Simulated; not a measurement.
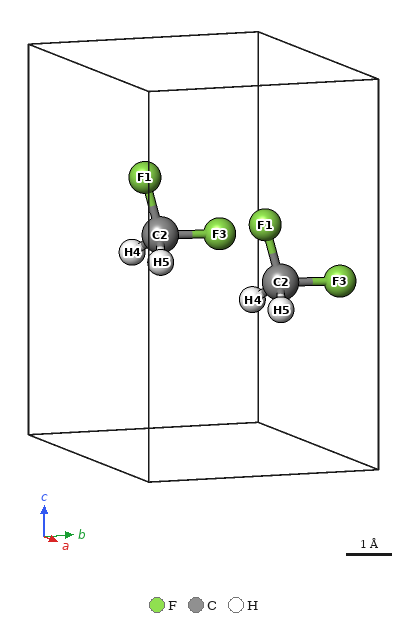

**Figure 1.** The input geometry (ball-and-stick view of the cell of the calculation, with the vacuum cut short, seen slightly off an axis; atoms are numbered from 1 in the order of the input). An atom can appear more than once, as a periodic image.

CH₂F₂: single-point calculation

The run: single-point calculation of CH₂F₂ (molecule in a box, 5 atoms in the cell). Method and program: DFT PBE+D3(BJ), scalar-relativistic, plane waves, PAW, no spin polarisation.

The structure derives from an entry of the Crystallography Open Database. It belongs to a series of runs on one base structure; here: the molecular layer at its places in the relaxed adsorbed structure. Figures and captions count atoms from 1; the log counts them from 0 in places.

Input file:
```yaml
crystal:
  lattice:
    - [7.7347822805, 0.0, 0.0]
    - [0.0, 5.4693170016, 0.0]
    - [0.0, 0.0, 25.5428867104]
  atoms:
    - { symbol: F, position: [0.9964228763, 0.5086874669, 0.6807890283] }
    - { symbol: C, position: [0.9992264347, 0.5741550923, 0.6294422785] }
    - { symbol: F, position: [0.999881148, 0.8321456808, 0.6276491105] }
    - { symbol: H, position: [0.8801257503, 0.5136638446, 0.6097869801] }
    - { symbol: H, position: [1.1198918674, 0.5126608924, 0.6108572472] }
basis:
  ecutwfc: 420
kpoints:
  mp_grid: { grid: [2, 3, 1] }
hamiltonian:
  xc: pbe
  dispersion: d3bj
scf:
  occupations: { method: gaussian, width: 0.05 }
output:
  forces: true
  eigenvalues: true
  write_density: true
  volumetric_format: npy
efield:
  axis: 3
  dipole_correction: true
  ramp_width: 0.04
```

Hardware: 4 threads of AMD EPYC (Zen 3), 189 GiB of memory available, shared host.

Launch command:
```bash
dft run input.yaml --threads 4 --pin off --max-ram 10240MiB --backend cpu --events-out ev --progress --plain --runs-dir out
```

The program's output:
```
Engine: dft, x86_64-unknown-linux-gnu
Pseudopotentials: kind: paw
Pseudopotential: F, paw, valence charge 7, recommended cutoff 420 eV (normal), F.paw
Pseudopotential: C, paw, valence charge 4, recommended cutoff 420 eV (normal), C.paw
Pseudopotential: H, paw, valence charge 1, recommended cutoff 420 eV (normal), H.paw
Functional definition: PBE
  parameter kappa = 0.804
  parameter beta = 0.06672455060314922
  exchange = pbe_x(kappa = kappa, mu = beta*pi^2/3)
  correlation = pbe_c(beta = beta)
Crystal: 5 atoms, lattice volume = 1080.566 Å³
Basis set: ecut = 420 eV, 21139 PW (Γ), exchange–correlation on 108×80×360 points (8 copies of the dense FFT grid, shifted against one another)
Bands: 15, of which v1, the nominal top of the filled ones, is band 10 counted from 1 (9 counted from 0)
Symmetry: 1 space group operations
Space group: P1 (ITA 1), of the structure as read, at distance tolerance 1.0e-4 Å
k-points: 4 of 6 (time reversal used)
Non-local potential: F, projectors of the file, l = 0: 2, l = 1: 2, l = 2: 1
Non-local potential: C, projectors of the file, l = 0: 2, l = 1: 2, l = 2: 1
Non-local potential: H, projectors of the file, l = 0: 2, l = 1: 1
PAW form: soft (Blöchl's): semilocal exchange-correlation on the pseudo side does not see the compensation charge
PAW one-centre angular grid: F, 110 points (default); XC on 64 Gauss nodes
PAW one-centre angular grid: C, 110 points (default); XC on 64 Gauss nodes
PAW one-centre angular grid: H, 110 points (default); XC on 64 Gauss nodes
Initial density: superposition of atomic densities (neutral atoms: chi_scale 0, normalization atom), corrected by the library's trained network
Initial wavefunctions: pseudopotential atomic-orbital guess
Functional: x = pbe(κ = 0.804, μ = 0.2195149727645171), c = pbe(β = 0.06672455060314922)
SCF iter   1: F=—  HF=-1898.769136 eV  |F-HF|=—  |Δ(HF+E_count)|=         —  Δρ=1.50e-3  dr2=3.34e-2  ethr=1.77e-3  p=-0.199 e·Å  D=-3.32e-2 V/Å  ΔV_dip=0.85 eV  dr2_dipole=7.06e-4  V_vac-E_F(+/−)=5.43/4.58 eV  ⟨swp⟩=9.0  Hψ=473  notcnv=0
efield: sawtooth ramp at fractional position 0.1253 (placed from the atoms, in the widest stretch of the axis that holds none; the zero of the levels goes with the place), width 0.0400; the density the first Hamiltonian is built on has a dipole p = -0.199 e·Å; the dipole correction subtracts the counter field D = -3.32e-2 V/Å, which shifts the + side's vacuum level by +0.85 eV against the − side's; the planar-averaged density in the ramp window peaks in size at 1.5e-6 e/Å³
preconditioner: auto → Resta (q_TF=auto, 1.403 Å⁻¹)  ε∞=1.1  [insulator: Δε(μ)=7.180 eV  Ē_g=12.170 eV  σ=0.050 eV  W_gap=1.00  n_scr=42 (ndim 8)  ℏωp=4.5 eV  f_vac=0.901  D(μ)=0.00/eV (n_scr^D=0)  ε∞_Penn≈1.1  vacuum switching on, ρ_ref=1.1e-2 e/Å³]
SCF iter   2: F=—  HF=-1898.762497 eV  |F-HF|=—  |Δ(HF+E_count)|=   6.64e-3  Δρ=1.12e-3  dr2=7.51e-3  ethr=1.67e-4  p=-0.243 e·Å  D=-4.06e-2 V/Å  ΔV_dip=1.04 eV  dr2_dipole=4.19e-5  V_vac-E_F(+/−)=5.36/4.32 eV  ⟨swp⟩=3.2  Hψ=162  notcnv=0  defer=4
SCF iter   3: F=—  HF=-1898.761705 eV  |F-HF|=—  |Δ(HF+E_count)|=   7.92e-4  Δρ=2.68e-4  dr2=9.91e-4  ethr=3.75e-5  p=-0.251 e·Å  D=-4.20e-2 V/Å  ΔV_dip=1.07 eV  dr2_dipole=2.39e-5  V_vac-E_F(+/−)=5.35/4.28 eV  ⟨swp⟩=2.0  Hψ=100  notcnv=0  defer=4
SCF iter   4: F=—  HF=-1898.762531 eV  |F-HF|=—  |Δ(HF+E_count)|=   8.26e-4  Δρ=9.11e-5  dr2=1.24e-4  ethr=4.96e-6  p=-0.261 e·Å  D=-4.37e-2 V/Å  ΔV_dip=1.12 eV  dr2_dipole=2.46e-6  V_vac-E_F(+/−)=5.32/4.20 eV  ⟨swp⟩=2.2  Hψ=99  notcnv=0  defer=4
SCF iter   5: F=—  HF=-1898.762779 eV  |F-HF|=—  |Δ(HF+E_count)|=   2.47e-4  Δρ=2.66e-5  dr2=5.71e-6  ethr=6.22e-7  p=-0.265 e·Å  D=-4.43e-2 V/Å  ΔV_dip=1.13 eV  dr2_dipole=3.97e-9  V_vac-E_F(+/−)=5.29/4.16 eV  ⟨swp⟩=2.0  Hψ=103  notcnv=0  defer=4
SCF iter   6: F=—  HF=-1898.762800 eV  |F-HF|=—  |Δ(HF+E_count)|=   2.12e-5  Δρ=1.01e-5  dr2=7.09e-7  ethr=2.86e-8  p=-0.265 e·Å  D=-4.44e-2 V/Å  ΔV_dip=1.13 eV  dr2_dipole=2.27e-9  V_vac-E_F(+/−)=5.28/4.15 eV  ⟨swp⟩=2.0  Hψ=92  notcnv=0  defer=4
SCF iter   7: F=-1898.762801 eV  HF=-1898.762801 eV  |F-HF|=3.11e-8  |Δ(HF+E_count)|=   7.08e-7  Δρ=3.18e-6  dr2=6.31e-8  ethr=5.00e-10  p=-0.265 e·Å  D=-4.44e-2 V/Å  ΔV_dip=1.13 eV  dr2_dipole=3.90e-11  V_vac-E_F(+/−)=5.28/4.15 eV  ⟨swp⟩=13.8  Hψ=412  notcnv=0
SCF 1 converged in 7 iterations: F = -1898.762801 eV  dr2 = 6.31e-8
  greatest PAW one-centre occupation: 0.932 electrons in one spin orbital (limit 2), on the F atom at site 0 (counted from 0), in its partial waves of l = 0
```

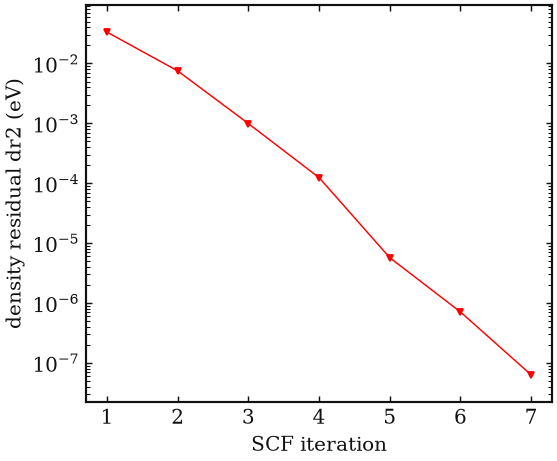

**Figure 2.** Convergence of the self-consistent field: density residual dr2 against the SCF iteration. The residual falls at every step.

```
SCF converged after 7 iterations
Free energy (F): -1898.762801 eV
Harris-Foulkes:  -1898.762801 eV  (|F-HF|=3.11e-8)
Internal energy: -1898.762801 eV  (E = F + TS)
E sigma→0 (E₀):  -1898.762801 eV
Fermi energy:    -4.421134 eV
Dipole field:    D = -0.044395 V/Å  (p = -0.265106 e·Å, saw-weighted, corrected)
Work function:   Φ+ = 5.2805 eV   Φ− = 4.1465 eV
Levels:          The Fermi level and band energies are counted from a zero that moves with the ramp; work functions are not
--- Per-component energies (eV) ---
  E_band       = -306.588834
  E_kinetic    = 526.720349
  E_local      = -5893.128396  (includes V_loc(G=0)·N_el)
  E_nonlocal   = 176.528313
  E_hartree    = 2653.336154
  E_xc         = -223.153717
  E_vxc        = -283.956640  (∫ρ·V_xc dr)
  E_paw        = -500.778338  (= ΣΔE_a)
  E_vpaw       = -139.428367  (= ΣTr[D̂ρ^β])
  E_aug_tail   = 0.001333  (compensation charges beyond the density's cutoff)
  E_efield     = 0.005885  (sawtooth field / dipole correction)
  E_vefield    = 0.002380  (∫n·V_field dr)
  E_ewald      = 1361.752107
  E_disp       = -0.046490  (pairwise vdW)
  E_smearing   = -0.000000  (= −TS)
  E_closure    = 0.000000  (closes the sum)
  Σ components = -1898.762801   (vs F -1898.762801, Δ=0.00e0)
--- Forces (eV/Å), atoms counted from 1 ---
  atom   1  F      0.00786823    -0.13771954    -0.18791330
  atom   2  C     -0.01259519     1.10789221     0.13218818
  atom   3  F     -0.00110846    -0.74576579    -0.09543506
  atom   4  H      0.05985083    -0.10968067     0.07457625
  atom   5  H     -0.05401862    -0.11454464     0.07695612
  max |Σ_I F_I| component: 3.72e-4 eV/Å
--- Band table (eV) ---
  k-point 0: bands = ["-31.0425", "-29.5220", "-17.2903", "-13.0818", "-13.0652", "-12.9334", "-9.6125", "-9.6114", "-9.1657", "-7.9754", "-0.8669", "-0.1034", "0.1825", "0.7933", "1.0250"]
  k-point 1: bands = ["-31.0410", "-29.5239", "-17.3045", "-13.0922", "-13.0585", "-12.8698", "-9.6320", "-9.6200", "-9.1593", "-7.9895", "-0.4860", "0.3345", "0.5343", "0.7003", "1.2859"]
  k-point 2: bands = ["-31.0425", "-29.5220", "-17.2902", "-13.0817", "-13.0657", "-12.9334", "-9.6128", "-9.6111", "-9.1657", "-7.9760", "-0.2973", "-0.2022", "0.4567", "0.5676", "0.6784"]
  k-point 3: bands = ["-31.0410", "-29.5239", "-17.3045", "-13.0922", "-13.0590", "-12.8697", "-9.6318", "-9.6202", "-9.1592", "-7.9904", "-0.0693", "0.3172", "0.6079", "1.0886", "1.1214"]
```

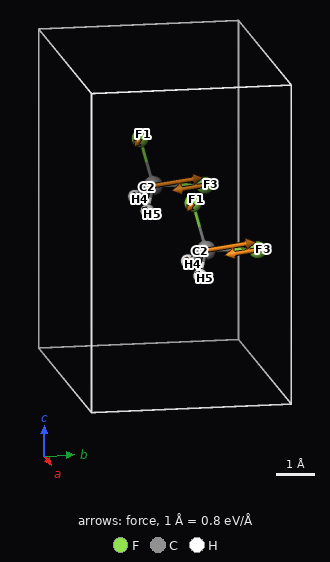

**Figure 3.** Forces on the atoms as orange arrows (ball-and-stick view of the cell of the calculation, with the vacuum cut short, seen slightly off an axis; atoms are numbered from 1 in the order of the input). The largest act on C2 (1.12 eV/Å); F3 (0.75 eV/Å). The geometry is not a stationary point of this energy.

Results in brief:

| quantity | value |
| --- | --- |
| outcome | converged |
| electrons treated | 20 |
| free energy | −1898.7628 eV |
| Fermi energy | −4.421 eV |
| gap on the k-point mesh | 7.11 eV |
| largest force (length of the vector) | 1.116 eV/Å |
| wall time | 6.3 s (CPU time 19 s) |
| peak memory | 0.94 GiB |
